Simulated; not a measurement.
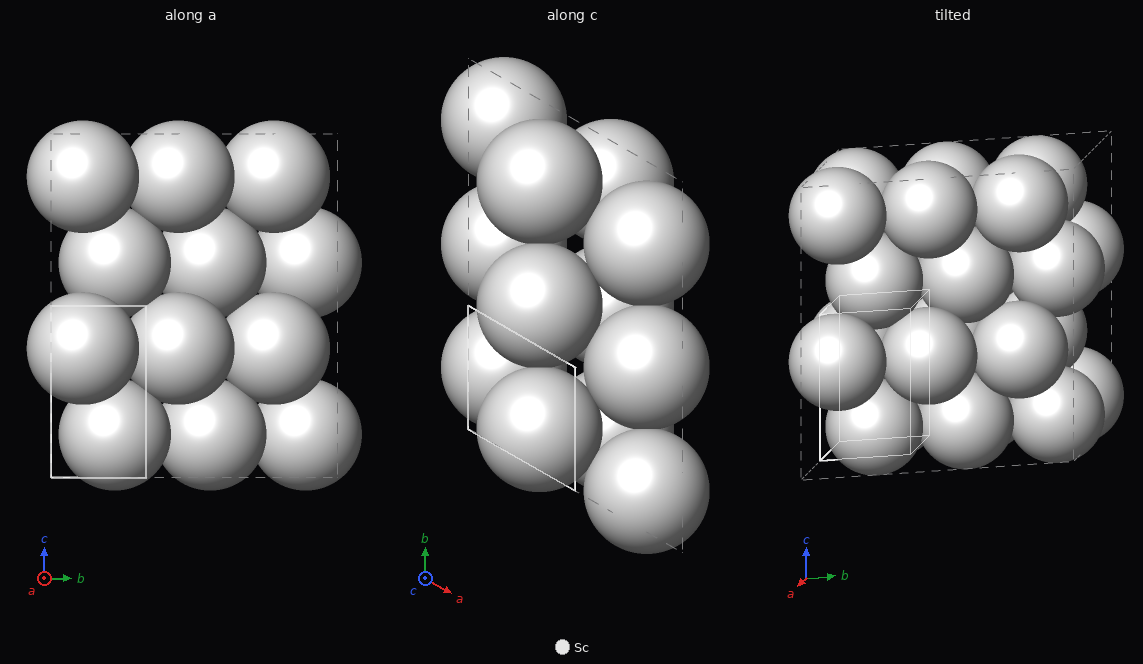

Crystal structure, space-filling style, seen along the a axis, along the c axis and slightly off an axis. The solid box is one conventional unit cell, and 2×3×2 cells are shown. Cell: a = 3.331 Å, b = 3.331 Å, c = 5.190 Å, α = 90.00°, β = 90.00°, γ = 120.00°.

The element is scandium. The lattice is primitive hexagonal and the space group P6_3/mmc (No. 194). Type of structure: hexagonal close-packed (Mg type). The cell holds two atoms. Each Sc is bonded to twelve Sc in an anticuboctahedral arrangement at about 3.2 to 3.3 Å.

The initial geometry was a structure as deposited in the Crystallography Open Database, with elements exchanged, so it need not be a known form of the compound. What is shown is the relaxed result from DFT r2SCAN, scalar-relativistic, plane waves, PAW.

The r2SCAN cell relaxation behind this (2 atoms in its input) took 43 s on one thread of Arm Neoverse V1, with a peak memory of 0.48 GiB. The host was shared, so the time is rough. The program was a development build.
